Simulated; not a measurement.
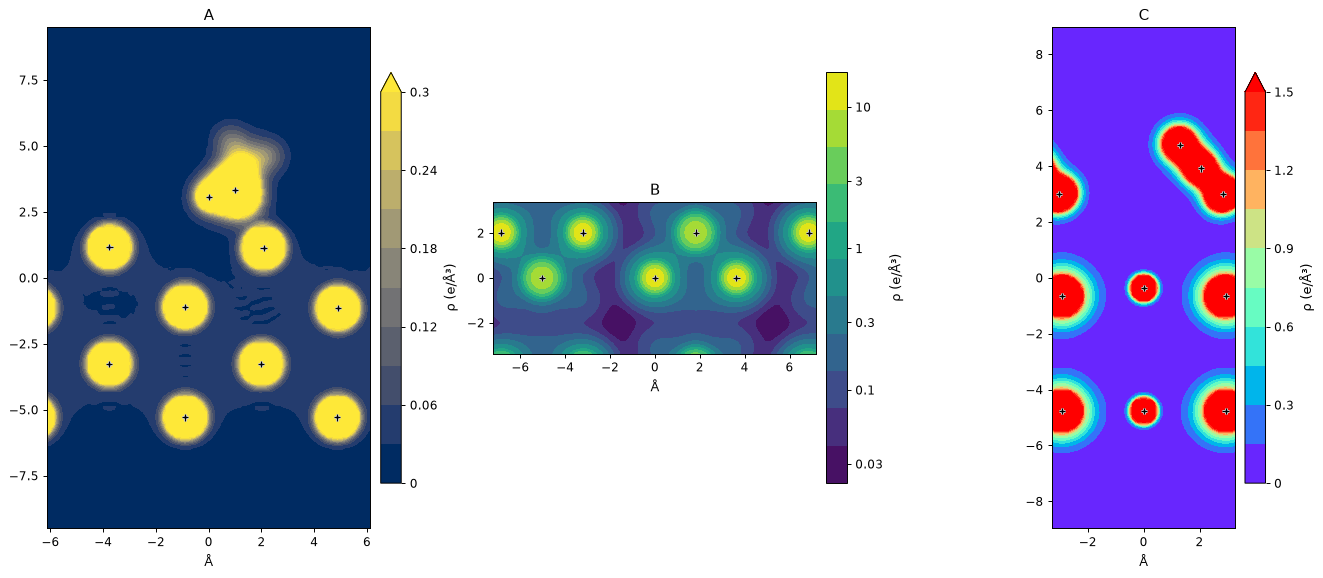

The valence electron density of 3 systems, each on a plane through atoms (crosses mark nuclei in the plane).

Computed with DFT PBE+D3(BJ), scalar-relativistic, plane waves, PAW.

System 1: Li8I8N2O (slab), the (100) plane of the calculation cell, a cut from vacuum to vacuum. Relaxed with some atoms held in place (force components of up to 0.5 eV/Å remain on those).

```cif
data_structure
_symmetry_space_group_name_H-M 'P 1'
_symmetry_Int_Tables_number 1
_cell_length_a 8.2895
_cell_length_b 5.8615
_cell_length_c 26.6550
_cell_angle_alpha 90.000
_cell_angle_beta 90.000
_cell_angle_gamma 90.000
_cell_volume 1295.14
loop_
_atom_site_label
_atom_site_type_symbol
_atom_site_fract_x
_atom_site_fract_y
_atom_site_fract_z
_atom_site_occupancy
Li1 Li 0.25000 0.50000 0.30013 1
Li2 Li 0.75000 0.50000 0.30013 1
I1 I 0.25000 0.00000 0.30013 1
I2 I 0.75000 0.00000 0.30013 1
Li3 Li 0.50000 0.00000 0.37788 1
Li4 Li 0.00000 0.00000 0.37788 1
I3 I 0.50000 0.50000 0.37788 1
I4 I 0.00000 0.50000 0.37788 1
Li5 Li 0.75000 0.50023 0.46514 1
Li6 Li 0.25000 0.50187 0.46513 1
I5 I 0.75000 0.00052 0.45443 1
I6 I 0.25000 0.00135 0.45896 1
Li7 Li 0.98913 0.00038 0.52431 1
Li8 Li 0.51087 0.00038 0.52431 1
I7 I 0.99949 0.50008 0.53879 1
I8 I 0.50051 0.50008 0.53879 1
N1 N 0.75000 0.72101 0.65784 1
N2 N 0.75000 0.84783 0.62582 1
O1 O 0.75000 0.98201 0.59191 1
```

System 2: Na16H5CN (slab), the (11̄0) plane of the calculation cell, a cut from vacuum to vacuum. 

```
Na C N H
1.0
     8.15590    0.00000    0.00000
     0.00000    8.15590    0.00000
     0.00000    0.00000   26.46442
Na C N H
16 1 1 5
Cartesian
  2.0390 6.1169 7.9999
  2.0390 2.0390 7.9999
  6.1169 6.1169 7.9999
  6.1169 2.0390 7.9999
  4.0779 4.0779 10.0390
  4.0779 0.0000 10.0390
  0.0000 4.0779 10.0390
  0.0000 0.0000 10.0390
  6.1186 2.0214 12.1662
  6.1309 6.1363 12.1443
  2.0345 2.0366 12.1943
  2.0239 6.1186 12.1675
  0.0088 0.0037 14.4591
  8.0890 4.0957 14.3255
  4.0880 8.1079 14.3397
  4.1433 4.1301 14.4324
  4.1917 3.0309 17.6719
  3.2569 3.4796 16.6226
  4.8610 3.8597 17.9376
  4.8178 2.2200 17.2720
  3.7010 2.6683 18.5907
  2.6533 4.2266 16.9796
  2.6203 2.7146 16.3664
```

System 3: Te2Mo, the (110) plane of the conventional cell. Space group P6₃/mmc; computed without spin polarisation.

```yaml
crystal:
  lattice:
    - [3.49640, 0.00000, 0.00000]
    - [-1.74820, 3.02797, 0.00000]
    - [0.00000, 0.00000, 13.70084]
  atoms:
    - { symbol: Te, position: [0.33333, 0.66667, 0.61734] }
    - { symbol: Te, position: [0.66667, 0.33333, 0.11734] }
    - { symbol: Te, position: [0.33333, 0.66667, 0.88266] }
    - { symbol: Te, position: [0.66667, 0.33333, 0.38266] }
    - { symbol: Mo, position: [0.33333, 0.66667, 0.25000] }
    - { symbol: Mo, position: [0.66667, 0.33333, 0.75000] }
```

Q: Which map belongs to which system?

A: Panel A is system 2, Na16H5CN: the plane holds Na, N and H. N–H (1.03 Å): the density is about 2.8 e/Å³ at the midpoint. Panel B is system 3, Te2Mo: the plane holds Te and Mo. Te–Mo (2.72 Å): ρ is about 0.45 e/Å³ halfway. Panel C is system 1, Li8I8N2O: the plane holds Li, I, N and O. N–N (1.13 Å): ρ at the midpoint is about 3.9 e/Å³.

Wall time of the runs: PBE+D3(BJ) single point (23 atoms), 28 s on 4 threads of Arm Neoverse V1; PBE+D3(BJ) cell relaxation (6 atoms), 60 s on 2 threads of Arm Neoverse V1; PBE+D3(BJ) relaxation (19 atoms), 5.1 min on 4 threads of Arm Neoverse V2. Launch command of the longest: `dft run input.yaml --threads 4 --pin off --max-ram 10240MiB --backend cpu --events-out ev --progress --plain --runs-dir out`. The times give a sense of scale, and aren't a controlled comparison. The hosts were shared, so the times are rough. The program was a development build.
